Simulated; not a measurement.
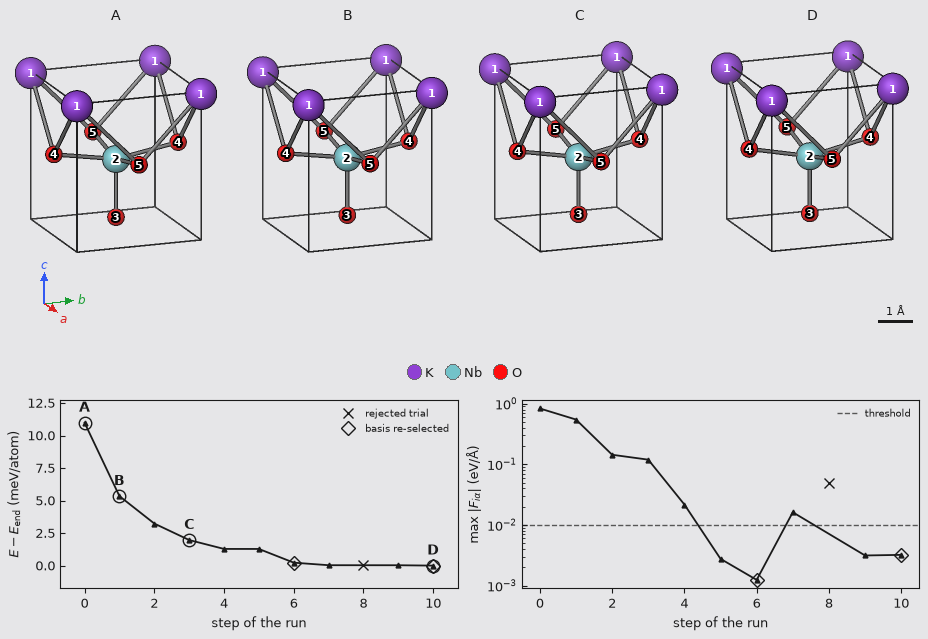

Frames of a relaxation of a crystal of KNbO3 (set up in P4mm), marked on the history of the run. Style: ball-and-stick. Shown: the cell of the calculation, slightly off an axis.

Case: volume × 1.10, shape and atoms relaxed.

Method: DFT PBE, scalar-relativistic, plane waves, PAW. Set-up: plane-wave cutoff 420 eV; k-point mesh 8 × 8 × 8; occupations gaussian; smearing width 0.02 eV; no spin polarisation; cell relaxed at fixed volume; force threshold 0.01 eV/Å; at most 30 steps.

> What happens along the run?

The atom that moves furthest relative to the cell is K1 (0.096 Å along −c). Largest moves by element: K 0.096 Å, O 0.090 Å, Nb 0.039 Å. The drawn cell changes at constant volume: a = b 3.997 → 3.895 Å (−2.6 %), c 4.636 → 4.882 Å (+5.3 %). Among the contacts that change: K1–O4 3.287 → 3.465 Å, K1–O4 (another image) 2.846 → 2.803 Å, Nb2–O4 2.027 → 1.991 Å, Nb2–O3 1.822 → 1.791 Å. Bond angles that change, for instance: K1–O3–K1 161.9° → 153.0°, Nb2–O4–Nb2 160.9° → 155.9°, O4–Nb2–O4 160.9° → 155.9°. The space group stays P4mm (No. 99). After 7 accepted moves (10 points after the start) the energy has fallen by 11.0 meV per atom. The largest force component goes from 0.83 to 0.0032 eV/Å. Pressure: −5.67 GPa at the start and 0.36 GPa at the end. The line search rejected the trial step at point 8 of the run, counted from 0. At 2 points the geometry stayed and the basis and grid were re-selected for the new cell (energy shift of 1.1 meV per atom at most each time). Energy changes below include the shifts from bases selected anew. From step 0 to 1: O3 moves most (0.06 Å), energy −5.6 meV per atom. From step 1 to 3: Nb2 moves most (0.03 Å), energy −3.4 meV per atom. From step 3 to 10: K1 moves most (0.05 Å), energy −2.0 meV per atom.

```
step  E − E(0), meV/atom  largest force component, eV/Å  pressure, GPa                      note
   0                0.00                         0.8343          -5.67                          
   1               -5.64                         0.5481          -2.74                          
   2               -7.75                         0.1440          -1.33                          
   3               -9.01                         0.1195          -0.76                          
   4               -9.70                         0.0218          -0.30                          
   5               -9.70                         0.0028          -0.34                          
   6              -10.75                         0.0012          -0.24  same geometry, new basis
   7              -10.95                         0.0162           0.36                          
   8              -10.94                         0.0497           0.32                  rejected
   9              -10.95                         0.0031           0.35                          
  10              -10.98                         0.0032           0.36  same geometry, new basis
```

Time and hardware: the PBE fixed-volume relaxation behind this (5 atoms in its input) took 3.1 min on one thread of Arm Neoverse V1. Launch command: `dft run input.yaml --threads 1 --pin off --max-ram 2560MiB --backend cpu --events-out ev --progress --plain --runs-dir out`. The host was shared, so the time is rough. The program was a development build.
